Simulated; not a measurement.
# Single-point calculation, with input and output: ZrS$_{3}$

- system: ZrS$_{3}$ (P2₁/m, 8 atoms in the cell)
- method: DFT, r2SCAN, plane waves, PAW, no spin polarisation

The structure derives from a Materials Project entry. Some settings of this run were made unusual or wrong on purpose.

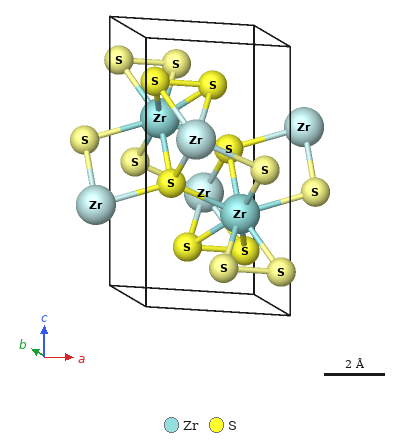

**Figure 1.** The structure (ball-and-stick view of the cell of the calculation, seen slightly off an axis; neighbours outside the cell are drawn fainter).

**Input file**
```yaml
crystal:
  lattice:
    - [5.1850638975, 0.0, -0.00198953]
    - [0.0, 3.6497172524, 0.0]
    - [-1.1932315125, 0.0, 9.16983205]
  atoms:
    - { symbol: Zr, position: [0.284764143, 0.75, 0.6507822298] }
    - { symbol: Zr, position: [0.715235857, 0.25, 0.3492177702] }
    - { symbol: S, position: [0.8742985985, 0.75, 0.1776770522] }
    - { symbol: S, position: [0.1257014015, 0.25, 0.8223229478] }
    - { symbol: S, position: [0.2377678006, 0.25, 0.4472328729] }
    - { symbol: S, position: [0.7622321994, 0.75, 0.5527671271] }
    - { symbol: S, position: [0.5241755527, 0.25, 0.8216899394] }
    - { symbol: S, position: [0.4758244473, 0.75, 0.1783100606] }
basis:
  ecutwfc: 500
  ecutrho_ratio: 2
kpoints:
  mp_grid: { grid: [6, 8, 4] }
hamiltonian:
  xc: r2scan
scf:
  occupations: { method: gaussian, width: 0.02 }
  max_iter: 75
output:
  forces: true
  eigenvalues: true
  stress: true
```

Hardware: 2 threads of Arm Neoverse V2, 24 GiB of memory available, shared host.

Launched with:
```bash
dft run input.yaml --threads 2 --pin off --max-ram 5120MiB --backend cpu --events-out ev --progress --plain --runs-dir out
```

**Log**
```
Warning: basis.ecutrho_ratio = 2 (ecutrho = 1000 eV) is below the records' recommended 2000 eV
settings of this run that can trade accuracy for cost: basis.ecutrho_ratio < 4. Do not mix this run's numbers with those of runs without the same settings; the input reference describes each key
Engine: dft, aarch64-unknown-linux-gnu
Pseudopotentials: kind: paw
Pseudopotential: Zr, paw, valence charge 12, recommended cutoff 500 eV (meta_gga), Zr.paw
Pseudopotential: S, paw, valence charge 6, recommended cutoff 500 eV (meta_gga), S.paw
Functional definition: r2SCAN
  parameter k0 = 0.174
  parameter k1 = 0.065
  parameter a1 = 4.9479
  exchange = r2scan_x(k0 = k0, k1 = k1, a1 = a1)
  correlation = r2scan_c
Crystal: 8 atoms, lattice volume = 173.521 Å³
Basis set: ecut = 500 eV, 4437 PW (Γ), exchange–correlation on 128×96×240 points (64 copies of the dense FFT grid, shifted against one another)
Bands: 38, of which v1, the nominal top of the filled ones, is band 30 counted from 1 (29 counted from 0)
Symmetry: 4 space group operations
Space group: P21/m (ITA 11), of the structure as read, at distance tolerance 5.6e-5 Å
k-points: 70 of 192
Non-local potential: Zr, projectors of the file, l = 0: 3, l = 1: 2, l = 2: 2, l = 3: 2
Non-local potential: S, projectors of the file, l = 0: 2, l = 1: 2, l = 2: 2
PAW form: soft (Blöchl's): semilocal exchange-correlation on the pseudo side does not see the compensation charge
PAW frozen core: Zr, regenerated for the run's functional (the file was generated under x = pbe(κ = 0.804, μ = 0.2195149727645171), c = pbe(β = 0.06672455060314922))
PAW frozen core: S, regenerated for the run's functional (the file was generated under x = pbe(κ = 0.804, μ = 0.2195149727645171), c = pbe(β = 0.06672455060314922))
PAW one-centre angular grid: Zr, 590 points (default); XC on 160 Gauss nodes
PAW one-centre angular grid: S, 302 points (default); XC on 160 Gauss nodes
Initial density: superposition of atomic densities (neutral atoms: chi_scale 0, normalization atom), corrected by the library's trained network
Initial wavefunctions: pseudopotential atomic-orbital guess
Functional: x = r2scan, c = r2scan; τ floored in thin density (d = 2e-4 eV/Å³)
SCF iter   1: F=—  HF=-13836.187923 eV  |F-HF|=—  |Δ(HF+E_count)|=         —  Δρ=8.04e-3  dr2=1.56e-1  dr2_τ=1.05e-1  ethr=1.77e-3  ⟨swp⟩=6.1  Hψ=11706  notcnv=0
preconditioner: auto → Resta (q_TF=auto, 2.286 Å⁻¹)  ε∞=5.3  [insulator: Δε(μ)=1.542 eV  Ē_g=9.052 eV  σ=0.020 eV  W_gap=1.00  n_scr=40 (ndim 8)  ℏωp=18.7 eV  f_vac=0.028  D(μ)=0.00/eV (n_scr^D=0)  ε∞_Penn≈5.3]
SCF iter   2: F=—  HF=-13836.311522 eV  |F-HF|=—  |Δ(HF+E_count)|=   1.24e-1  Δρ=4.34e-3  dr2=2.74e-2  dr2_τ=1.72e-3  ethr=2.60e-4  ⟨swp⟩=4.0  Hψ=5951  notcnv=0  defer=181
SCF iter   3: F=—  HF=-13836.314491 eV  |F-HF|=—  |Δ(HF+E_count)|=   2.97e-3  Δρ=1.18e-3  dr2=1.56e-3  dr2_τ=1.02e-4  ethr=4.57e-5  ⟨swp⟩=3.9  Hψ=4995  notcnv=0  defer=111
automatic band count: iteration 3 solves 37 bands in place of 38: the levels show a gap, and the empty bands left out lie too high to hold charge; the band table lists the bands solved (type scf.n_extra_bands for more)
SCF iter   4: F=—  HF=-13836.315231 eV  |F-HF|=—  |Δ(HF+E_count)|=   7.40e-4  Δρ=2.02e-4  dr2=1.07e-4  dr2_τ=9.71e-6  ethr=2.60e-6  ⟨swp⟩=2.5  Hψ=4105  notcnv=0  defer=111
SCF iter   5: F=—  HF=-13836.315255 eV  |F-HF|=—  |Δ(HF+E_count)|=   2.37e-5  Δρ=6.00e-5  dr2=8.79e-6  dr2_τ=3.39e-7  ethr=1.78e-7  ⟨swp⟩=2.2  Hψ=3703  notcnv=0  defer=111
SCF iter   6: F=—  HF=-13836.315261 eV  |F-HF|=—  |Δ(HF+E_count)|=   6.20e-6  Δρ=2.05e-5  dr2=1.14e-6  dr2_τ=5.90e-8  ethr=1.47e-8  ⟨swp⟩=2.0  Hψ=3890  notcnv=0  defer=111
SCF iter   7: F=-13836.315261 eV  HF=-13836.315261 eV  |F-HF|=1.31e-8  |Δ(HF+E_count)|=   5.78e-8  Δρ=4.22e-6  dr2=4.05e-8  dr2_τ=3.23e-9  ethr=1.67e-10  ⟨swp⟩=8.6  Hψ=12456  notcnv=0
SCF 1 converged in 7 iterations: F = -13836.315261 eV  dr2 = 4.05e-8
  greatest PAW one-centre occupation: 0.988 electrons in one spin orbital (limit 2), on the Zr atom at site 1 (counted from 0), in its partial waves of l = 0
```

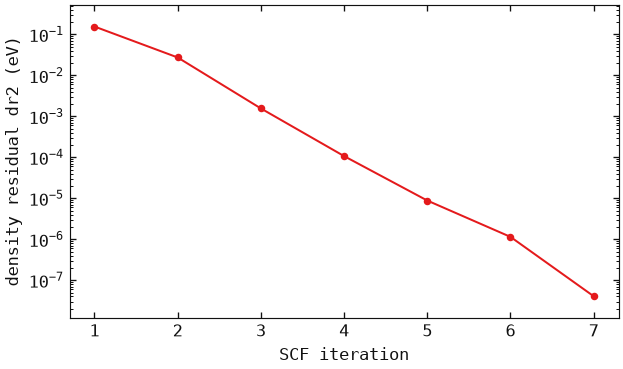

**Figure 2.** Convergence of the self-consistent field: density residual dr2 against the SCF iteration. The residual falls at every step.

```
SCF converged after 7 iterations
Free energy (F): -13836.315261 eV
Harris-Foulkes:  -13836.315261 eV  (|F-HF|=1.31e-8)
Internal energy: -13836.315261 eV  (E = F + TS)
E sigma→0 (E₀):  -13836.315261 eV
Fermi energy:    7.400129 eV
--- Per-component energies (eV) ---
  E_band       = -368.766454
  E_kinetic    = 1305.235531
  E_local      = -3202.591756  (includes V_loc(G=0)·N_el)
  E_nonlocal   = 325.333876
  E_hartree    = 1166.779163
  E_xc         = -864.049655
  E_vxc        = -991.682249  (∫ρ·V_xc dr)
  E_paw        = -9597.104213  (= ΣΔE_a)
  E_vpaw       = -189.958292  (= ΣTr[D̂ρ^β])
  E_aug_tail   = 0.000368  (compensation charges beyond the density's cutoff)
  E_vtau       = 51.332617  (kinetic-family band-sum trace: ∫τ·v_τ [+ j·A + Jᵃ·Aᵃ] dr)
  E_ewald      = -2968.930491
  E_core_change = -0.988084  (= ΣΔE_core)
  E_smearing   = -0.000000  (= −TS)
  E_closure    = -0.000000  (closes the sum)
  Σ components = -13836.315261   (vs F -13836.315261, Δ=0.00e0)
--- Forces (eV/Å), atoms counted from 1 ---
  atom   1  Zr    -0.00034624    -0.00000000    -0.00005420
  atom   2  Zr     0.00034624     0.00000000     0.00005420
  atom   3  S      0.00021092     0.00000000     0.00011636
  atom   4  S     -0.00021092    -0.00000000    -0.00011636
  atom   5  S     -0.00069522    -0.00000000     0.00091410
  atom   6  S      0.00069522     0.00000000    -0.00091410
  atom   7  S      0.00028692     0.00000000    -0.00018163
  atom   8  S     -0.00028692    -0.00000000     0.00018163
  max |Σ_I F_I| component: 0.00e0 eV/Å
--- Stress (GPa, compression-positive) ---
        0.000921       0.000000      -0.000129
        0.000000       0.000647       0.000000
       -0.000129       0.000000       0.002004
  P = ⅓ Tr σ = 0.0012 GPa (0.012 kbar)
--- Band table (eV; the first three rows and the last of 70) ---
  k-point 0: bands = ["-43.6259", "-43.6227", "-21.0792", "-21.0368", "-20.9253", "-20.9146", "-20.8635", "-20.8355", "-8.8713", "-8.6499", "-6.1568", "-5.0398", "-3.6892", "-3.6704", "0.9877", "1.2750", "2.1090", "2.3688", "2.4054", "3.0658", "3.1958", "4.3574", "4.7006", "5.6815", "6.2157", "6.2430", "6.3071", "6.3614", "6.5137", "6.6491", "8.2434", "8.6234", "10.3501", "10.4423", "10.8228", "11.0504", "11.1269"]
  k-point 1: bands = ["-43.6259", "-43.6227", "-21.0791", "-21.0368", "-20.9253", "-20.9146", "-20.8635", "-20.8355", "-8.8432", "-8.6825", "-6.1492", "-5.0399", "-3.6909", "-3.6687", "1.0393", "1.2822", "1.7025", "2.3938", "2.8005", "3.0755", "3.1806", "4.4176", "4.7195", "5.5226", "6.1462", "6.2471", "6.3566", "6.3815", "6.4913", "6.6330", "8.1886", "8.6897", "10.3423", "10.4502", "10.7839", "11.0595", "11.1160"]
  k-point 2: bands = ["-43.6259", "-43.6227", "-21.0791", "-21.0369", "-20.9253", "-20.9146", "-20.8635", "-20.8355", "-8.7914", "-8.7388", "-6.1417", "-5.0399", "-3.6924", "-3.6672", "1.1415", "1.2804", "1.4373", "2.3940", "3.0381", "3.0888", "3.1619", "4.5256", "4.7388", "5.3057", "6.1317", "6.2525", "6.3497", "6.4050", "6.4695", "6.6223", "8.1512", "8.7390", "10.3336", "10.4581", "10.7596", "11.0537", "11.0823"]
  k-point 69: bands = ["-43.6130", "-43.6130", "-21.1435", "-21.1435", "-21.0040", "-21.0040", "-20.8331", "-20.8331", "-8.3223", "-8.3223", "-5.2391", "-5.2391", "-4.2146", "-4.2146", "1.6490", "1.6490", "2.9189", "2.9189", "3.3698", "3.3698", "3.5261", "3.5261", "3.7616", "3.7616", "4.8249", "4.8249", "5.1859", "5.1859", "5.7234", "5.7234", "8.9589", "8.9589", "10.2903", "10.2903", "10.5422", "10.5422", "11.2057"]
settings of this run that can trade accuracy for cost: basis.ecutrho_ratio < 4. Do not mix this run's numbers with those of runs without the same settings; the input reference describes each key
```

**Outcome**

| quantity | value |
| --- | --- |
| outcome | converged |
| space group (tolerance 0.01 Å) | P2₁/m (11) |
| electrons treated | 60 |
| free energy | −13836.3153 eV |
| Fermi energy | 7.400 eV |
| gap on the k-point mesh | 1.50 eV |
| pressure | 0.00 GPa |
| largest force (length of the vector) | 0.001 eV/Å |
| wall time | 33 s (CPU time 66 s) |
| peak memory | 0.89 GiB |

A setting was made wrong on purpose: a density cutoff below the usual four times the waves' (`basis.ecutrho_ratio`). It hardly changed the energy here: the run converged to that of the sound run within 1 meV per atom. Warnings of the run: the cutoff is below the recommended one.
